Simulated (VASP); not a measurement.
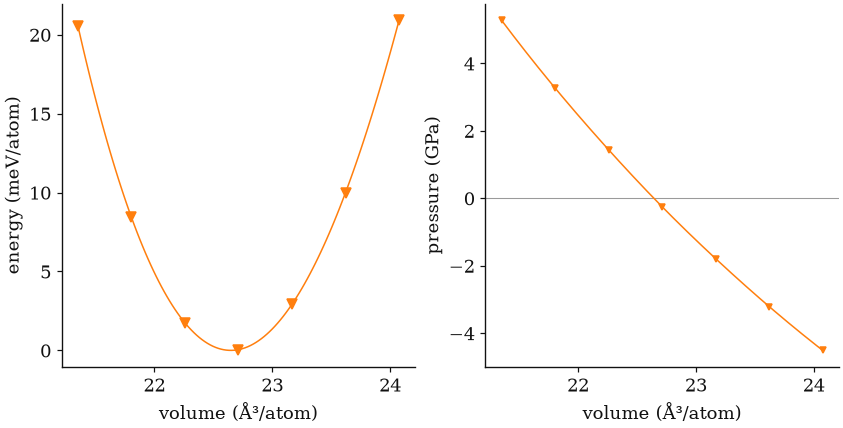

The figure shows the energy and pressure against volume for Y₂C, space group R-3m (No. 166).

Cell as given: a = 6.343 Å, b = 6.343 Å, c = 6.343 Å, α = 33.20°, β = 33.20°, γ = 33.20°; 3 atoms.

Computed with VASP 6.6.1: plane-wave DFT, no spin polarisation; energies at scaled volumes of the given cell, shape and fractions fixed, counted from the fit's minimum, third-order Birch-Murnaghan fit. Level: PBE.

| setting | value |
| --- | --- |
| k mesh | 9×9×9 |
| occupations | Fermi–Dirac |
| smearing width | 0.05 eV |
| potentials | VASP PAW PBE potentials, recommended |
| wave cutoff | 520 eV |

Tabulate the plotted points.

```json
{"volume (Å³/atom)": "21.35", "energy (meV/atom)": "20.57", "pressure (GPa)": "5.28"}
{"volume (Å³/atom)": "21.80", "energy (meV/atom)": "8.43", "pressure (GPa)": "3.27"}
{"volume (Å³/atom)": "22.26", "energy (meV/atom)": "1.74", "pressure (GPa)": "1.44"}
{"volume (Å³/atom)": "22.71", "energy (meV/atom)": "0.05", "pressure (GPa)": "-0.25"}
{"volume (Å³/atom)": "23.17", "energy (meV/atom)": "2.93", "pressure (GPa)": "-1.79"}
{"volume (Å³/atom)": "23.62", "energy (meV/atom)": "10.00", "pressure (GPa)": "-3.21"}
{"volume (Å³/atom)": "24.08", "energy (meV/atom)": "20.92", "pressure (GPa)": "-4.51"}
```

Keep in mind: the atomic fractions, and in a volume scan the shape, are frozen while scaling, which makes layered, chain and framework solids too stiff.

Wall times with 3 atoms in the input: PBE single point, 5 min; PBE equation of state (7 runs), 4.1 to 44 min each. They ran on one MPI rank of Intel Xeon Platinum 8259CL (Skylake/Cascade Lake). Launch command: `mpirun -np 1 vasp_std > vasp.out`. Each time covers all that its run computed. The hosts were shared with other jobs.
